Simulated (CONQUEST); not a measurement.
**GaN: single-point calculation**

- system: GaN (F-43m, 4 atoms in the cell)
- method: Kohn-Sham DFT of a periodic cell, PBE, PseudoDojo NC PBE, no spin polarisation (CONQUEST 1.3)

The structure derives from a Materials Project entry.

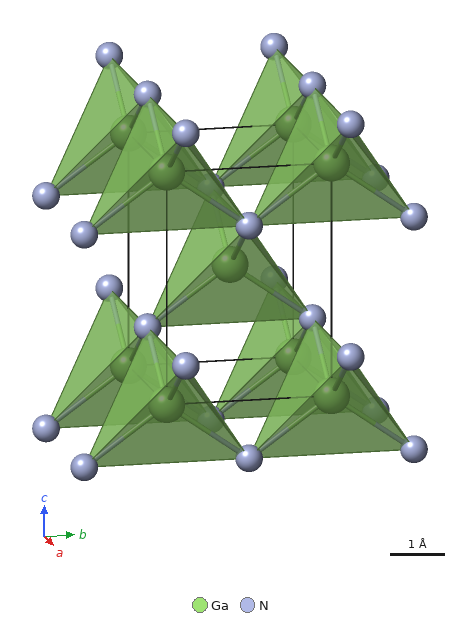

Figure 1. The structure (polyhedral view of the cell of the calculation, seen slightly off an axis; polyhedra are completed across the faces of the cell).

Input file
```
IO.Title GaN
IO.Coordinates coords.dat
IO.FractionalAtomicCoords T
IO.Iprint 2
IO.Iprint_init 1
General.NumberOfSpecies 2
General.PseudopotentialType hamann
AtomMove.TypeOfRun static
AtomMove.FullStress T
Grid.GridCutoff 150
DM.SolutionMethod diagon
Diag.MPMesh T
Diag.GammaCentred T
Diag.MPMeshX 8
Diag.MPMeshY 8
Diag.MPMeshZ 6
Diag.kT 0.00183747
minE.SCTolerance 1e-6
SC.MaxIters 100
IO.AtomChargeOutput T
IO.DumpChargeDensity T
IO.DumpTotPot T
%block ChemicalSpeciesLabel
1 69.720 Ga
2 14.010 N
%endblock
```

Run on 1 thread of AMD EPYC (Zen 5), 16 GiB of memory available, shared host.

Launch command:
```bash
Conquest
```

What the program printed
```
Simulation cell dimensions:     6.0224 a0 x     6.0224 a0 x     8.5170 a0

      Atomic coordinates (a0)
         Atom         X         Y         Z  Species
            1    0.0000    0.0000    0.0000        1
            2    3.0112    3.0112    4.2585        1
            3    0.0000    3.0112    6.3877        2
            4    3.0112    0.0000    2.1292        2

         Monkhorst-Pack mesh:   8 x   8 x   6 gamma-centred
        This calculation includes non-local pseudopotentials,
         with a maximum core radius of      8.05697590

    Job title: GaN
    Job to be run: static calculation

    Ground state search:
      Support functions represented with PAO basis
      1:1 PAO to SF mapping
      Non-spin-polarised electrons
      Solving for the K matrix using diagonalisation
      Using Fermi-Dirac smearing

    Integration grid size:     36 x   36 x   48

    Integration grid spacing:  0.167 a0 x 0.167 a0 x 0.177 a0

    Number of species:  2
    --------------------------------------------------------
    |   #  mass (au)  Charge (e)  SF Rad (a0)  NSF  Label  |
    --------------------------------------------------------
    |   1     69.720      13.000        8.340   18  Ga     |
    |   2     14.010       5.000        5.678   13  N      |
    --------------------------------------------------------
          SCF tolerance:                 0.00000100
          SCF iterations:               100

    The functional used will be GGA PBE96

           radial cut-off to be used is taken to be max PAO cut-off radius for this species:    8.056976

           greatest ang. mom. for making density from PAOs:  2

           radial cut-off to be used is taken to be max PAO cut-off radius for this species:    5.483972

           greatest ang. mom. for making density from PAOs:  2
    Minimum blocs/proc is      972. Maximum blocs/proc is      972
    set_atom_dens: In set_atomic_density, electrons :      36.000000000000
 matrix_size & matrix_size_padH =           62          62

    Screened ion int: energy:    -137.434738621847 Ha

    new_SC_potl: Starting.  Tolerance:  0.10000E-05

    PulayMixSC: Starting Pulay mixing, A_up =  0.500 A_dn =  0.500
    PulayMixSC: Spin non-polarised calculation.
          Harris-Foulkes Energy            :      -173.852566049022670 Ha
          (TS=0 as O(N) or entropic contribution is negligible)
          DFT Total Energy                 :      -173.470838693029179 Ha
          Total number of electrons        :        36.000000000000483
    PulayMixSC: Pulay iteration     1 residual:              0.76947E-02
          Harris-Foulkes Energy            :      -173.741550381025178 Ha
          GroundState Energy (E-(1/2)TS)   :      -173.741550389155691 Ha
          Free Energy (E-TS)               :      -173.741550397286233 Ha
          DFT Total Energy                 :      -173.670445841461486 Ha
          Total number of electrons        :        36.000006717198033
    PulayMixSC: Pulay iteration     2 residual:              0.43496E-02
          Harris-Foulkes Energy            :      -173.716721893462079 Ha
          (TS=0 as O(N) or entropic contribution is negligible)
          DFT Total Energy                 :      -173.716283033563514 Ha
          Total number of electrons        :        36.000006718042940
    PulayMixSC: Pulay iteration     3 residual:              0.10477E-02
          Harris-Foulkes Energy            :      -173.716556314427038 Ha
          (TS=0 as O(N) or entropic contribution is negligible)
          DFT Total Energy                 :      -173.716537591761039 Ha
          Total number of electrons        :        36.000008059270939
    PulayMixSC: Pulay iteration     4 residual:              0.68900E-04
          Harris-Foulkes Energy            :      -173.716543421809320 Ha
          (TS=0 as O(N) or entropic contribution is negligible)
          DFT Total Energy                 :      -173.716543870927552 Ha
          Total number of electrons        :        36.000008073438167
    PulayMixSC: Pulay iteration     5 residual:              0.20260E-04
          Harris-Foulkes Energy            :      -173.716543915475370 Ha
          (TS=0 as O(N) or entropic contribution is negligible)
          DFT Total Energy                 :      -173.716543911952584 Ha
          Total number of electrons        :        36.000008141858544
    PulayMixSC: Pulay iteration     6 residual:              0.43962E-05
          Harris-Foulkes Energy            :      -173.716543914543649 Ha
          (TS=0 as O(N) or entropic contribution is negligible)
          DFT Total Energy                 :      -173.716543914531115 Ha
          Total number of electrons        :        36.000008159279453
    PulayMixSC: Pulay iteration     7 residual:              0.23965E-06
    PulayMixSC: Reached SCF tolerance of  0.23965E-06 after      7 iterations
      | Number of electrons      =        36.000008
      |* band energy as 2Tr[K.H] =       -22.393728140063573 Ha
      |  screened ion-ion energy =      -137.434738621847401 Ha
      |  Ha correction           =         0.303042848610894 Ha
      |  XC correction           =       -14.191113358230952 Ha
      |* Harris-Foulkes energy   =      -173.716543914543649 Ha
      |* DFT total energy        =      -173.716543914531115 Ha
      |  estimated accuracy      =        -0.000000000012534 Ha

    force: Forces on atoms (Ha/a0)
    force:  Atom   X              Y              Z
    force:     1  -0.0000000000   0.0000000000  -0.0000000000
    force:     2   0.0000000000   0.0000000000  -0.0000000000
    force:     3  -0.0000000000   0.0000000000   0.0000000000
    force:     4  -0.0000000000   0.0000000000  -0.0000000000

    force: Maximum force :        0.00000000(Ha/a0) on atom         1 in z direction
    force: Force Residual:        0.00000000 Ha/a0
    force: Total stress:         -8.62128602     0.00000000     0.00000000 GPa
                             0.00000000    -8.62128602     0.00000000
                             0.00000000     0.00000000    -8.73158700
    force: Average pressure:      8.65805301 GPa

    force: Finished force
    get_E_and_F: Change in energy during last step of electronic optimisation:  0.93172E-09

    BIBLIOGRAPHY: Please consider citing the following references in the conquest.bib file

    CONQUEST:         Bowler2002pt, Miyazaki2004, Nakata2020
    Basis:            Bowler2019
    DM:               Bowler:2006xr
    Pseudopotentials: Hamann2013, Bowler2019
    XC functional:    Perdew1996
```

File coords.dat
```
    6.0224269986     0.0000000000     0.0000000000
    0.0000000000     6.0224269986     0.0000000000
    0.0000000000     0.0000000000     8.5169979397
4
  0.0000000000   0.0000000000   0.0000000000 1 T T T
  0.5000000000   0.5000000000   0.5000000000 1 T T T
  0.0000000000   0.5000000000   0.7500000000 2 T T T
  0.5000000000   0.0000000000   0.2500000000 2 T T T
```

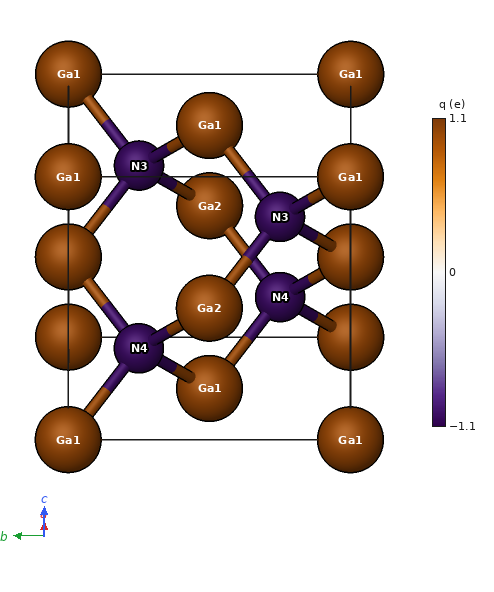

Figure 2. Mulliken charges, as the colour of each atom (ball-and-stick view of the cell 2 times as large as that of the calculation, set on its symmetry axes, seen at an oblique angle; atoms are numbered from 1 in the order of the input). By element: Ga +1.02 and N −1.02 e.

Summary

| quantity | value |
| --- | --- |
| outcome | converged |
| space group (tolerance 0.01 Å) | F-43m (216) |
| electrons treated | 36 |
| free energy | −4727.0680 eV |
| Fermi energy | −5.597 eV |
| gap on the k-point mesh | 1.84 eV |
| pressure | 8.66 GPa |
| largest force (length of the vector) | under 0.001 eV/Å |
| wall time | 88 s |
| peak memory | 0.87 GiB |

The cell is under a pressure of 8.7 GPa at this level, so it is not at its volume of zero pressure.
